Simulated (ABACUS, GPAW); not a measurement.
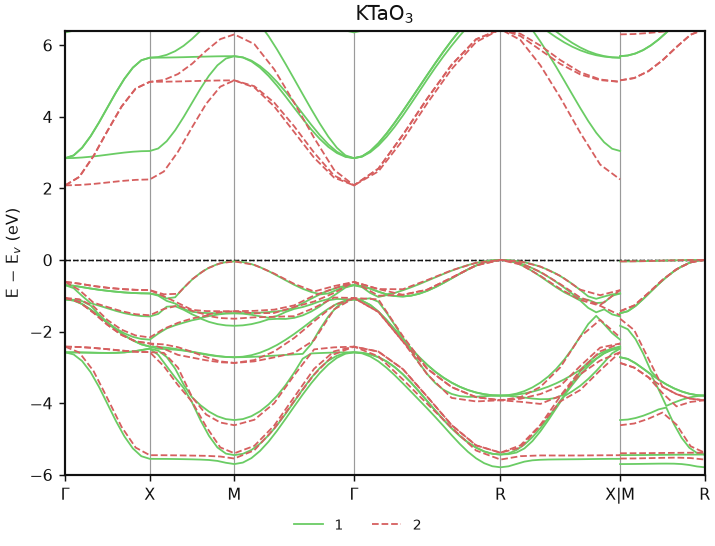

Band structures of cubic perovskite-type KTaO3, space group Pm-3m (No. 221), 5 atoms in the cell (cubic a = 3.988 Å), by two methods on the same cell. Each is counted from its own valence-band top.

> Which curve is which? The methods: LDA (ABACUS), PBEsol+U (4 eV) (GPAW).

1 is PBEsol+U (4 eV) (GPAW); 2 is LDA (ABACUS). PBEsol+U (4 eV) (GPAW) gives a gap of 2.84 eV along the path and LDA (ABACUS) gives a gap of 2.08 eV along the path.

Settings. PBEsol+U (4 eV) (GPAW): Ta d U = 4 eV, PAW data sets generated in the run's folder for this functional, no spin polarisation, no spin-orbit coupling, 7×7×7 k mesh, 800 eV cutoff, Fermi-Dirac smearing of 0.05 eV (GPAW). LDA (ABACUS): PseudoDojo NC SR 0.4.1 LDA stringent, no spin polarisation, no spin-orbit coupling, 1796 eV cutoff, Fermi-Dirac smearing of 0.05 eV (ABACUS 3.10.1).

Bands are joined in order of energy. The two runs differ in program as well. Spin-orbit coupling is left out, which matters for Ta. LDA (ABACUS): the density is read from an earlier self-consistent run, whose mesh may be coarse. LDA, GGA and most meta-GGA functionals understate gaps.

Wall time with 5 atoms in the input: PBEsol+U band structure in GPAW, 5.1 min on one thread of Intel Xeon at 2.5 GHz (Skylake/Cascade Lake). Time covers all that its run computed. The hosts were shared with other jobs.
